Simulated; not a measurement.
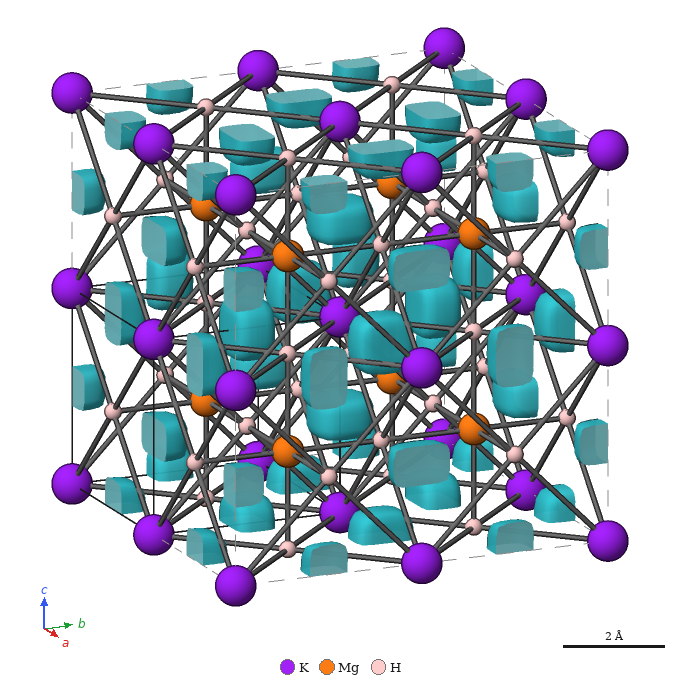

Crystal voids of KMgH₃ (Pm-3m): the teal surface encloses the regions where the procrystal electron density, the sum of the densities of spherically averaged neutral Hartree-Fock atoms, is below 0.007 e/bohr³ (2×2×2 cells, view slightly off an axis). No self-consistent density enters. Pale faces close the region where the drawn box cuts it. The usual level for crystal voids is 0.002 e/bohr³; this crystal has almost no region below it, so a higher level is used, which marks the interstitial space of lowest density.

The cell is taken from a calculation's input that goes back to an entry of the Crystallography Open Database (an earlier step may have relaxed or displaced it).

```xyz
5
Lattice="4.0250 0.0000 0.0000 0.0000 4.0250 0.0000 0.0000 0.0000 4.0250" Properties=species:S:1:pos:R:3 pbc="T T T"
K     0.0000    0.0000    0.0000
Mg    2.0125    2.0125    2.0125
H     0.0000    2.0125    2.0125
H     2.0125    0.0000    2.0125
H     2.0125    2.0125    0.0000
```

> What share of the cell is void by this measure?

The voids take about 5.6 % of the cell (3.6 Å³ of 65.2 Å³) and are bounded by about 17 Å² of surface per cell.

> What shape does the empty space take in three dimensions?

They are isolated pockets that do not connect across cells.

> How low does the density fall, and where?

To about 0.0051 e/bohr³ near 0.00, 0.00, 0.50 (fractional), 2.0 Å from the nearest nucleus.

> At what density do the voids first join through the crystal?

At about 0.0092 e/bohr³, as a three-dimensional network.

Time and hardware: the PBE single point behind this (5 atoms in its input) needed 2 s on one thread (processor not recorded). The program was a development build.
